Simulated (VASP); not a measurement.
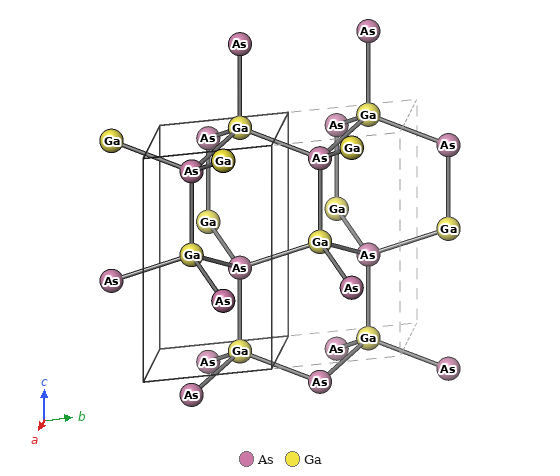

GaAs (space group P6_3mc, No. 186): the geometry relaxed with VASP Kohn-Sham DFT of a periodic cell, PBE, VASP PAW PBE potentials, minimal (VASP).

Bonds are taken as As–Ga below 2.8 Å. The graph is simplified in the usual way: terminal and isolated atoms are pruned, two-connected atoms become edges.

> What kind of net remains, and which atoms are its nodes?

A uninodal 4-connected, three-periodic net: As and Ga are 4-connected nodes.

> Name the underlying net.

It is the lon net, known from lonsdaleite, wurtzite and tridymite.

> Is the net interpenetrated?

It is a single net, without interpenetration.

> Give the first four terms of the coordination sequence (nodes one, two, three … edges away).

As and Ga: 4, 12, 25, 44.

> How many nodes does the smallest cycle have?

Six.

The simplified net, drawn on the atoms' positions. Nodes are coloured by element. Edges to nodes outside the piece are drawn as stubs.

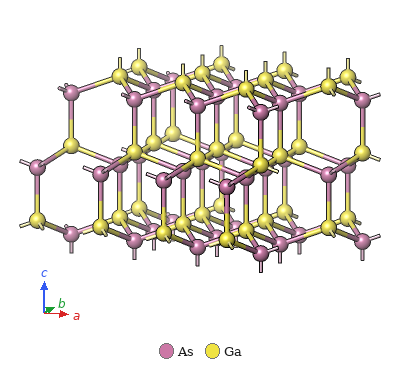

Run time: the PBE cell relaxation behind this (4 atoms in its input) took 65 s of wall time on one MPI rank of AMD EPYC 9R45 (Zen 5). The command was `mpirun -np 1 vasp_std > vasp.out`. The host was shared with other jobs, which can slow a run.
